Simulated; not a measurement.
Cell and atoms:

```cif
data_structure
_symmetry_space_group_name_H-M 'P m m n :1'
_symmetry_Int_Tables_number 59
_cell_length_a 2.9863
_cell_length_b 3.2508
_cell_length_c 4.6677
_cell_angle_alpha 90.000
_cell_angle_beta 90.000
_cell_angle_gamma 90.000
_cell_volume 45.31
loop_
_atom_site_label
_atom_site_type_symbol
_atom_site_symmetry_multiplicity
_atom_site_Wyckoff_symbol
_atom_site_fract_x
_atom_site_fract_y
_atom_site_fract_z
_atom_site_occupancy
Si1 Si 2 a 0.50000 0.50000 0.84365 1
Ni1 Ni 2 a 0.50000 0.50000 0.34321 1
```

Q: Characterise the structure given above.

A: The formula is SiNi. The lattice is primitive orthorhombic and the space group Pmmn (No. 59). Content of the cell: 2 Si, 2 Ni (Z = 2). About every Si there are six Ni at 2.33 to 2.37 Å. About every Ni there are six Si at 2.33 to 2.37 Å. Some metal-metal contacts may not be counted. The bonds build a three-dimensional framework.

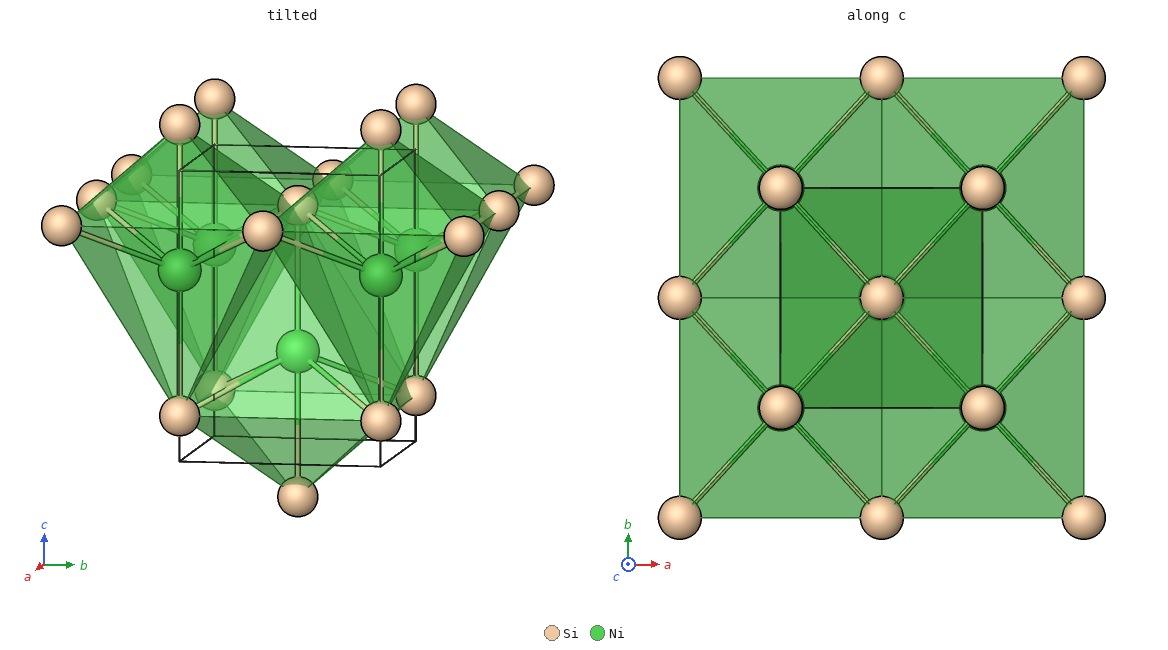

Polyhedral drawing of the structure, looking slightly off an axis and along the c axis. The lines enclose the conventional unit cell; boundary atoms appear with their images. Some atoms of the next cells are drawn as well. Colours: silicon light orange, nickel green.

It goes back to a structure as deposited in the Crystallography Open Database. The structure drawn was relaxed with the program, DFT r2SCAN, scalar-relativistic, plane waves, PAW.

Timing: the r2SCAN cell relaxation behind this (4 atoms in its input) took 6.8 min of wall time on one thread of Arm Neoverse V1, with a peak memory of 0.75 GiB. Command: `dft run input.yaml --threads 1 --pin off --max-ram 2560MiB --backend cpu --events-out ev --progress --plain --runs-dir out`. The host was shared with other jobs. The program was a development build.
